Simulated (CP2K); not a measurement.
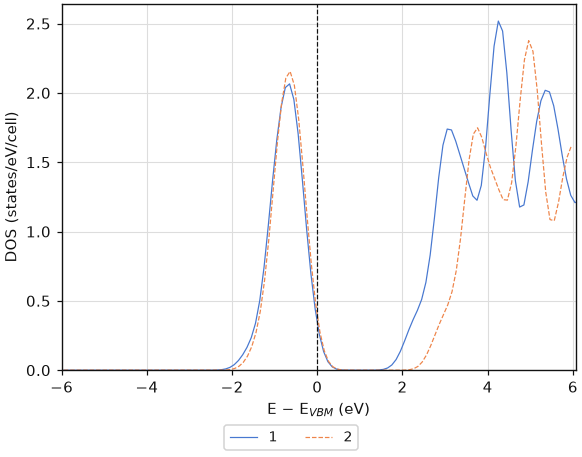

Total densities of states of rocksalt CsH, space group Fm-3m, 2 atoms in the primitive cell (cubic a = 6.376 Å), by two methods on the same cell. The DOS curves are built from the levels of the k mesh with Gaussians 0.55 eV wide, which also blur the band edges; ripples of that width can come from the mesh. Each is counted from its own valence-band top.

Which curve is which? The methods: LDA, r2SCAN.

Answer. 1 is LDA; 2 is r2SCAN. LDA gives a gap of 1.94 eV and r2SCAN gives a gap of 2.60 eV.

Settings. LDA: GTH_POTENTIALS Cs GTH-PADE-q9, H GTH-PADE-q1; TZVP-MOLOPT-PBE-GTH basis, no spin polarisation, no spin-orbit coupling, 7×7×7 k mesh, Fermi-Dirac smearing of 0.01 eV (CP2K 2026.2). r2SCAN: POTENTIAL_UZH Cs GTH-SCAN-q9, H GTH-SCAN-q1; TZVP-MOLOPT-SCAN-GTH basis, no spin polarisation, no spin-orbit coupling, 7×7×7 k mesh, Fermi-Dirac smearing of 0.05 eV (CP2K 2026.2).

Gaps are the smallest over all k points computed. The mesh misses the band edges, which the band path finds closer together. The basis of atomic orbitals isn't converged, which shifts gaps and empty levels. Spin-orbit coupling is left out, which matters for Cs. LDA, GGA and most meta-GGA functionals understate gaps.

Wall-clock times with 2 atoms in the input: LDA band structure, 19 s; r2SCAN band structure, 50 s. They ran on one thread of Arm Neoverse V2. Launch command: `OMP_NUM_THREADS=1 cp2k.psmp -i csh_bands.inp -o csh_bands.out`. Each time covers all that its run computed. The hosts were shared, so the times are rough.
